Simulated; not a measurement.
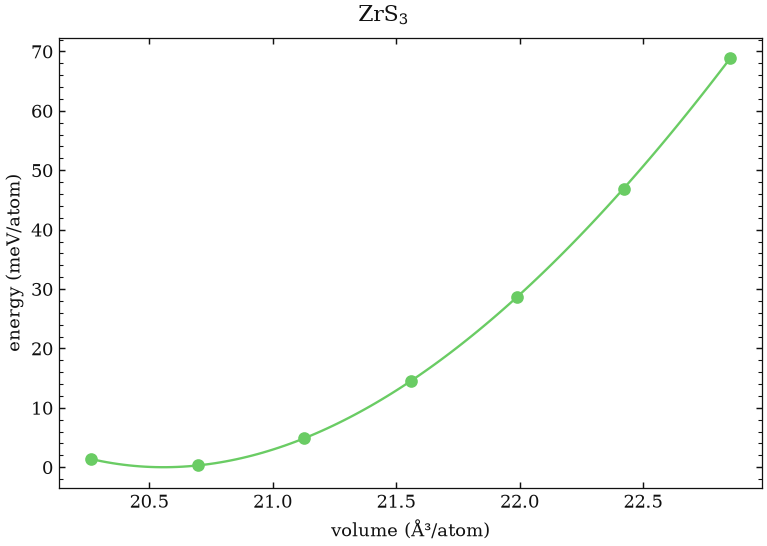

Plotted: energy against volume for ZrS₃, space group P2_1/m (No. 11).

The given structure:
```yaml
crystal:
  lattice:
    - [5.17848, 0.00000, 0.00000]
    - [0.00000, 3.65162, 0.00000]
    - [-1.18822, 0.00000, 9.12082]
  atoms:
    - { symbol: Zr, position: [0.71524, 0.25000, 0.34821] }
    - { symbol: Zr, position: [0.28476, 0.75000, 0.65179] }
    - { symbol: S, position: [0.47662, 0.75000, 0.17619] }
    - { symbol: S, position: [0.52338, 0.25000, 0.82381] }
    - { symbol: S, position: [0.76214, 0.75000, 0.55279] }
    - { symbol: S, position: [0.23786, 0.25000, 0.44721] }
    - { symbol: S, position: [0.12574, 0.25000, 0.82409] }
    - { symbol: S, position: [0.87426, 0.75000, 0.17591] }
```

Calculation: plane-wave DFT, no spin polarisation; energies at scaled volumes of the given cell, shape and fractions fixed, counted from the fit's minimum, third-order Birch-Murnaghan fit. Level: LDA.

k mesh 5×7×3; occupations Fermi–Dirac; smearing width 0.05 eV; potentials built-in PAW; wave cutoff 420 eV; density cutoff 1680 eV.

From this curve and the settings, what does the calculation give for the pressure at the same points?

The pressure falls from 1.53 GPa at volume 20.27 Å³/atom to −8.77 GPa at 22.85 Å³/atom, and changes sign near 20.56 Å³/atom.

| volume (Å³/atom) | pressure (GPa) |
| --- | --- |
| 20.27 | 1.53 |
| 20.70 | −0.68 |
| 21.13 | −2.67 |
| 21.56 | −4.45 |
| 21.99 | −6.05 |
| 22.42 | −7.49 |
| 22.85 | −8.77 |

Note: the atomic fractions, and in a volume scan the shape, are frozen while scaling, which makes layered, chain and framework solids too stiff.

Run time: the LDA equation of state behind this (8 atoms in its input) took 29 s of wall time on 4 threads of Intel Xeon Platinum 8488C (Sapphire Rapids). The host was shared, so the time is rough. The program was a development build.
